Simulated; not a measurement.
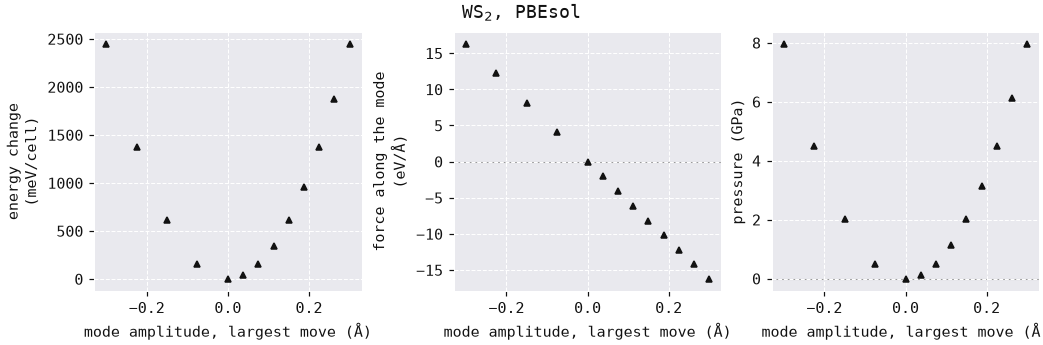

Computed with an electronic-structure code: a normal mode of the cell frozen into a crystal at growing amplitude, by plane-wave density functional theory with PAW datasets, free energies less that of the undisturbed cell, pressure positive in compression; scalar-relativistic. Level: PBEsol, no spin polarisation.

wave cutoff 420 eV; k mesh 10×6×10; occupations Gaussian; smearing width 0.05 eV; k shift (0, 0, 0) (mesh steps); start relaxed.

Structure:
```yaml
crystal:
  lattice:
    - [-3.14761, 0.00000, 0.00000]
    - [0.00000, 5.45181, 0.00000]
    - [1.57380, -0.90864, -6.37046]
  atoms:
    - { symbol: W, position: [0.50101, 0.50034, 0.00201] }
    - { symbol: W, position: [0.00101, 0.00034, 0.00201] }
    - { symbol: S, position: [0.87806, 0.62602, 0.75611] }
    - { symbol: S, position: [0.37806, 0.12602, 0.75611] }
    - { symbol: S, position: [0.12399, 0.70800, 0.24797] }
    - { symbol: S, position: [0.62399, 0.20800, 0.24797] }
```

Displacement pattern for amplitude 1 (x, y, z for each atom, in the order of the cell):
```csv
atom,x,y,z
W1,0.00,0.00,-0.06
W2,0.00,0.00,0.06
S3,0.00,-0.23,0.92
S4,0.00,0.23,-0.92
S5,0.00,0.38,0.92
S6,0.00,-0.38,-0.92
```

Caption: Energy change, force along the mode and pressure against mode amplitude for WS₂, space group R3m (No. 160).

The points at mode amplitude −0.225, −0.075, 0.15 and 0.3 follow from computed ones by symmetry.

The energy rises on both sides of the starting structure, which is therefore the lowest of these points. The energy change is 2444.3 meV/cell at mode amplitude −0.3000 Å and 2444.3 meV/cell at 0.3000 Å; the lowest computed point is at mode amplitude 0.0000 Å (0.0 meV/cell), in a single well. The force along the mode falls from 16.2 eV/Å at mode amplitude −0.3000 Å to −16.2 eV/Å at 0.3000 Å, and changes sign near 0.000 Å. The pressure goes from 7.950 GPa at mode amplitude −0.3000 Å to 7.950 GPa at 0.3000 Å, not monotonically, with a low of −0.012 GPa at 0.0000 Å. The harmonic force constant k (E = k x²/2 near the start) is 54.4 eV/Å².

Timing: 9 of the runs behind this (PBEsol single point; inputs of 6 atoms) took 16 to 25 s of wall time each (median 20 s), on 2 threads of Intel Xeon 6975P-C (Granite Rapids). Launch command: `dft run input.yaml --threads 2 --pin off --max-ram 5120MiB --backend cpu --events-out ev --progress --plain --runs-dir out`. The hosts were shared, so the times are rough. The program was a development build.
